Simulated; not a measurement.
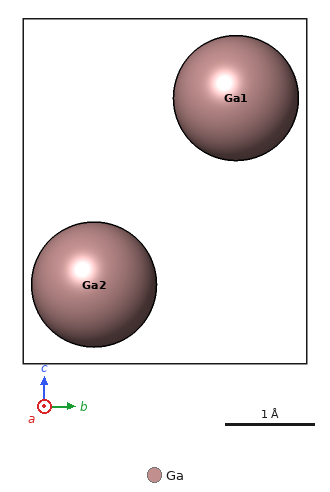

The structure (spheres-only view of the cell of the calculation, along the a axis; atoms are numbered from 1 in the order of the input).

## Two runs on Ga

System: Ga (P2₁/m, 2 atoms in the cell).
Method of the first run: Kohn-Sham DFT of a periodic cell, LDA, built-in PAW, no spin polarisation.

The structure derives from a Materials Project entry. Text and figures count atoms from 1; the logs count them from 0 in places.

### The input, the first run
```yaml
crystal:
  lattice:
    - [2.7217036785, 0.0, 0.0]
    - [0.0, 3.2146183849, 0.0]
    - [-1.3160064422, 0.0, 3.9088161735]
  atoms:
    - { symbol: Ga, position: [0.13459627, 0.75, 0.77016683] }
    - { symbol: Ga, position: [0.86540373, 0.25, 0.22983317] }
hamiltonian:
  xc: lda
  pseudopotentials: { kind: paw }
kpoints:
  mp_grid: { grid: [10, 8, 7] }
scf:
  occupations: { method: fermi_dirac, width: 0.05 }
output:
  forces: true
  stress: true
  eigenvalues: true
```

Launched with:
```bash
dft run input.yaml --threads 2 --pin off --max-ram 5632MiB --backend cpu --events-out ev --progress --plain --runs-dir out
```

Hardware: 2 threads of AMD EPYC (Zen 5), 64 GiB of memory available, shared host.

### Output, shortened to warnings, some set-up lines, iterations and results (the first run)
```
Basis set: ecut = 420 eV, 671 PW (Γ)
Symmetry: 4 space group operations
k-points: 180 of 560
Initial density: superposition of atomic densities (neutral atoms: chi_scale 0, normalization atom), corrected by the library's trained network
[...]
SCF iter   1: F=—  HF=-7413.923642 eV  |F-HF|=—  |Δ(HF+E_count)|=         —  Δρ=6.74e-3  dr2=5.61e-3  ethr=1.77e-3  ⟨swp⟩=5.4  Hψ=14273  notcnv=0
SCF iter   2: F=—  HF=-7413.921523 eV  |F-HF|=—  |Δ(HF+E_count)|=   2.12e-3  Δρ=3.70e-3  dr2=2.08e-3  ethr=2.16e-5  ⟨swp⟩=2.3  Hψ=6432  notcnv=0
SCF iter   3: F=—  HF=-7413.921066 eV  |F-HF|=—  |Δ(HF+E_count)|=   4.57e-4  Δρ=8.35e-4  dr2=1.37e-4  ethr=8.02e-6  ⟨swp⟩=1.0  Hψ=3047  notcnv=0
SCF iter   4: F=—  HF=-7413.920990 eV  |F-HF|=—  |Δ(HF+E_count)|=   7.62e-5  Δρ=3.90e-4  dr2=3.80e-5  ethr=5.28e-7  ⟨swp⟩=2.0  Hψ=4918  notcnv=0
SCF iter   5: F=—  HF=-7413.920986 eV  |F-HF|=—  |Δ(HF+E_count)|=   4.06e-6  Δρ=3.13e-4  dr2=1.28e-5  ethr=1.46e-7  ⟨swp⟩=2.0  Hψ=5383  notcnv=0
SCF iter   6: F=—  HF=-7413.920977 eV  |F-HF|=—  |Δ(HF+E_count)|=   8.23e-6  Δρ=1.66e-4  dr2=3.67e-6  ethr=4.94e-8  ⟨swp⟩=2.0  Hψ=4839  notcnv=0
SCF iter   7: F=—  HF=-7413.920975 eV  |F-HF|=—  |Δ(HF+E_count)|=   2.09e-6  Δρ=4.91e-5  dr2=3.65e-7  ethr=1.41e-8  ⟨swp⟩=2.0  Hψ=4839  notcnv=0
SCF iter   8: F=-7413.920975 eV  HF=-7413.920975 eV  |F-HF|=9.90e-9  |Δ(HF+E_count)|=   2.64e-7  Δρ=5.11e-6  dr2=4.19e-9  ethr=3.85e-10  ⟨swp⟩=5.9  Hψ=15013  notcnv=0
SCF 1 converged in 8 iterations: F = -7413.920975 eV  dr2 = 4.19e-9
SCF converged after 8 iterations
Free energy (F): -7413.920975 eV
Harris-Foulkes:  -7413.920975 eV  (|F-HF|=9.90e-9)
Internal energy: -7413.916568 eV  (E = F + TS)
E sigma→0 (E₀):  -7413.918772 eV
Entropy (-TS):   -0.004407 eV (-2.203 meV/atom)
Fermi energy:    10.694768 eV
--- Per-component energies (eV) ---
  E_band       = -51.723002
  E_kinetic    = 233.015985
  E_local      = -3482.528620  (includes V_loc(G=0)·N_el)
  E_nonlocal   = 848.434480
  E_hartree    = 1642.907522
  E_xc         = -139.701970
  E_vxc        = -119.565312  (∫ρ·V_xc dr)
  E_paw        = -3819.262691  (= ΣΔE_a)
  E_vpaw       = -816.898972  (= ΣTr[D̂ρ^β])
  E_aug_tail   = -0.000250  (compensation charges beyond the density's cutoff)
  E_ewald      = -2700.237984
  E_core_change = 3.456960  (= ΣΔE_core)
  E_smearing   = -0.004407  (= −TS)
  E_closure    = -0.000000  (closes the sum)
  Σ components = -7413.920975   (vs F -7413.920975, Δ=0.00e0)
--- Forces (eV/Å), atoms counted from 1 ---
  atom   1  Ga    -0.01042056     0.00000000    -0.08827950
  atom   2  Ga     0.01042056     0.00000000     0.08827950
  max |Σ_I F_I| component: 1.39e-17 eV/Å
--- Stress (GPa, compression-positive) ---
        1.569668       0.000000      -0.432747
        0.000000       0.256132       0.000000
       -0.432747       0.000000       1.140321
  P = ⅓ Tr σ = 0.9887 GPa (9.887 kbar)
```

For the second run the input was changed thus:
```diff
-  xc: lda
+  xc: pbesol
+  write_density: true
+  write_potential: true
+  elf: true
+  volumetric_format: npy
```

How does the second run compare with the first run?

The total energies belong to different methods, so their difference says nothing on which is more stable or more accurate. The pressure goes from 0.99 to 3.45 GPa. The functional changes from LDA to PBEsol. Along LDA, PBEsol, PBE and RPBE the binding weakens and the preferred volume grows, so the same cell is under more pressure with the later ones. The SCF takes 7 iterations against 8.

### Output, shortened to warnings, some set-up lines, iterations and results (the second run)
```
Basis set: ecut = 420 eV, 671 PW (Γ), exchange–correlation on 40×48×60 points (8 copies of the dense FFT grid, shifted against one another)
Symmetry: 4 space group operations
k-points: 180 of 560
Initial density: superposition of atomic densities (neutral atoms: chi_scale 0, normalization atom), corrected by the library's trained network
[...]
SCF iter   1: F=—  HF=-7486.377464 eV  |F-HF|=—  |Δ(HF+E_count)|=         —  Δρ=2.77e-3  dr2=1.38e-3  ethr=1.77e-3  ⟨swp⟩=5.4  Hψ=14214  notcnv=0
SCF iter   2: F=—  HF=-7486.376095 eV  |F-HF|=—  |Δ(HF+E_count)|=   1.37e-3  Δρ=1.37e-3  dr2=4.24e-4  ethr=5.31e-6  ⟨swp⟩=2.0  Hψ=6449  notcnv=0
SCF iter   3: F=—  HF=-7486.376049 eV  |F-HF|=—  |Δ(HF+E_count)|=   4.58e-5  Δρ=5.36e-4  dr2=9.83e-5  ethr=1.63e-6  ⟨swp⟩=1.0  Hψ=3046  notcnv=0
SCF iter   4: F=—  HF=-7486.376024 eV  |F-HF|=—  |Δ(HF+E_count)|=   2.51e-5  Δρ=1.08e-4  dr2=5.75e-6  ethr=3.78e-7  ⟨swp⟩=2.0  Hψ=3520  notcnv=0
SCF iter   5: F=—  HF=-7486.376024 eV  |F-HF|=—  |Δ(HF+E_count)|=   1.99e-7  Δρ=4.16e-5  dr2=3.99e-7  ethr=2.21e-8  ⟨swp⟩=2.0  Hψ=5359  notcnv=0
SCF iter   6: F=—  HF=-7486.376024 eV  |F-HF|=—  |Δ(HF+E_count)|=   1.33e-7  Δρ=3.39e-5  dr2=1.57e-7  ethr=3.85e-10  ⟨swp⟩=9.8  Hψ=25254  notcnv=0
SCF iter   7: F=-7486.376024 eV  HF=-7486.376024 eV  |F-HF|=1.46e-8  |Δ(HF+E_count)|=   7.68e-8  Δρ=8.62e-6  dr2=1.15e-8  ethr=3.85e-10  ⟨swp⟩=7.8  Hψ=19325  notcnv=0
SCF 1 converged in 7 iterations: F = -7486.376024 eV  dr2 = 1.15e-8
SCF converged after 7 iterations
Free energy (F): -7486.376024 eV
Harris-Foulkes:  -7486.376024 eV  (|F-HF|=1.46e-8)
Internal energy: -7486.371111 eV  (E = F + TS)
E sigma→0 (E₀):  -7486.373567 eV
Entropy (-TS):   -0.004914 eV (-2.457 meV/atom)
Fermi energy:    10.921276 eV
--- Per-component energies (eV) ---
  E_band       = -44.293123
  E_kinetic    = 232.309005
  E_local      = -3477.693117  (includes V_loc(G=0)·N_el)
  E_nonlocal   = 847.217249
  E_hartree    = 1642.259211
  E_xc         = -139.010055
  E_vxc        = -118.469068  (∫ρ·V_xc dr)
  E_paw        = -3892.941145  (= ΣΔE_a)
  E_vpaw       = -812.183656  (= ΣTr[D̂ρ^β])
  E_aug_tail   = -0.000232  (compensation charges beyond the density's cutoff)
  E_ewald      = -2700.237984
  E_core_change = 1.725956  (= ΣΔE_core)
  E_smearing   = -0.004914  (= −TS)
  E_closure    = 0.000000  (closes the sum)
  Σ components = -7486.376024   (vs F -7486.376024, Δ=0.00e0)
--- Forces (eV/Å), atoms counted from 1 ---
  atom   1  Ga    -0.00474592     0.00000000    -0.09482645
  atom   2  Ga     0.00474592     0.00000000     0.09482645
  max |Σ_I F_I| component: 1.39e-17 eV/Å
--- Stress (GPa, compression-positive) ---
        4.266898       0.000000      -0.439035
        0.000000       2.400991       0.000000
       -0.439035       0.000000       3.671364
  P = ⅓ Tr σ = 3.4464 GPa (34.464 kbar)
```

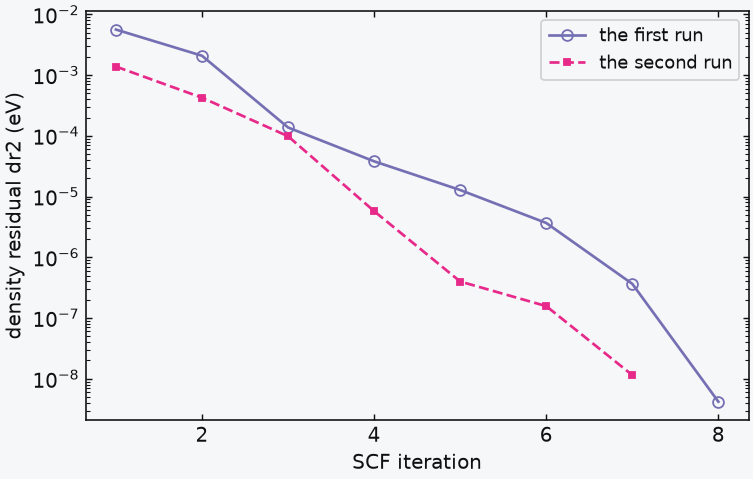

Convergence of the two runs: density residual dr2 against the SCF iteration. The first run takes 8 iterations in all, and the second run takes 7.

### The two runs side by side

| quantity | the first run | the second run |
| --- | --- | --- |
| outcome | converged | converged |
| free energy per atom (eV) | −3706.9605 | −3743.1880 |
| energy per atom, smearing taken to zero (eV) | −3706.9594 | −3743.1868 |
| gap on the mesh (eV) | 0.00 | 0.00 |
| pressure (GPa) | 0.99 | 3.45 |
| largest force (eV/Å) | 0.089 | 0.095 |
| SCF iterations | 8 | 7 |
| irreducible k-points | 180 | 180 |
| plane waves at Γ | 671 | 671 |
| wall time (shared host) | 1.2 s | 1.7 s |
